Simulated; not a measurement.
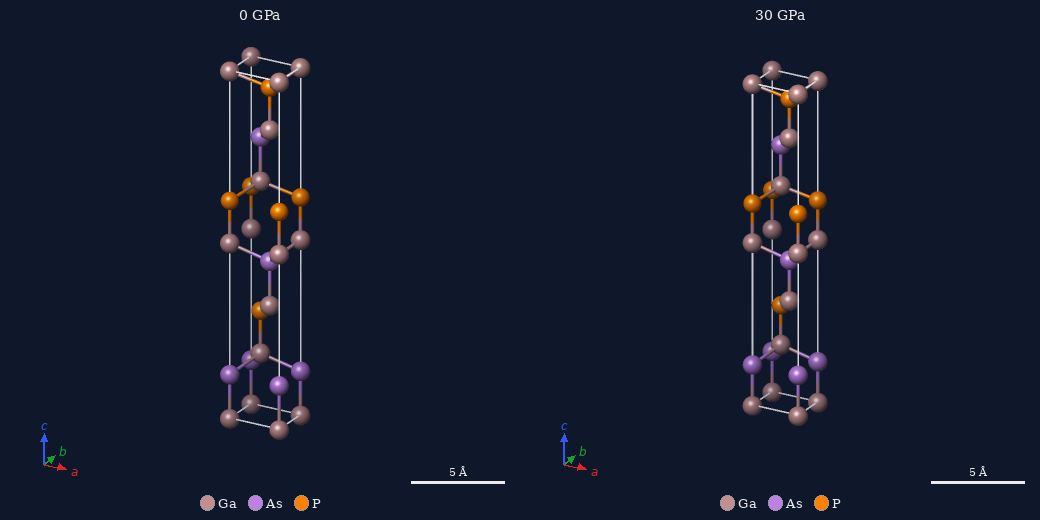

Ga₂AsP, space group R3m (No. 160), relaxed (cell and atoms) under a series of hydrostatic pressures; the conventional cell is drawn at the lowest and the highest, to one scale (sticks follow a distance rule). The start was a structure listed in the Materials Project. It needn't be the stable form of this composition.

Alike in all runs: unnamed code; functional PBEsol; potentials all-electron LAPW, scalar-relativistic; basis error allowed 0.002 eV/atom; k mesh 8 × 8 × 8 on the run's cell of 4 atoms; occupations fermi-dirac, width 0.05 eV; no spin polarisation; no spin-orbit coupling.

| pressure (GPa) | volume (Å³/atom) | a (Å) | c (Å) |
| --- | --- | --- | --- |
| 0.0 | 21.343 | 3.922 | 19.222 |
| 5.0 | 20.155 | 3.848 | 18.861 |
| 10.0 | ? | ? | ? |
| 20.0 | 17.898 | 3.698 | 18.132 |
| 30.0 | 16.908 | 3.629 | 17.791 |

### Fit a third-order Birch-Murnaghan equation to the rows given and use it to fill in the volume that is left out.

The fit gives V0 = 21.34 Å³/atom, B0 = 77 GPa and B0′ = 4.3, which puts the volume at 10.0 GPa at 19.25 Å³/atom. The run gave volume 19.247 Å³/atom; a 3.789 Å; c 18.575 Å.

### Which axis yields most up to 30 GPa?

The axes shrink nearly alike: a −7.5 %, c −7.4 %, against −20.8 % in volume.

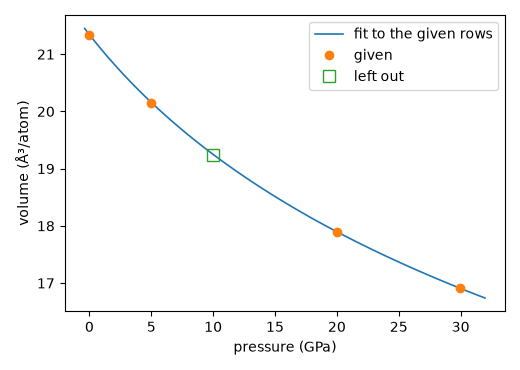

Volume against pressure, with the fit. The structure was kept in its own symmetry, so a change to another phase within this range wouldn't be seen. The gaps aren't listed, since this mesh can miss the band edges.

Time and hardware: 5 timed runs behind this (PBEsol cell relaxation; inputs of 4 atoms) needed 2.6 to 4.7 min of wall time each (median 3.5 min), on 2 threads of Arm Neoverse V1. Launch command: `dft run input.yaml --threads 2 --pin off --max-ram 8192MiB --backend cpu --events-out ev --progress --plain --runs-dir out`. The hosts were shared, so the times are rough. The program was a development build.
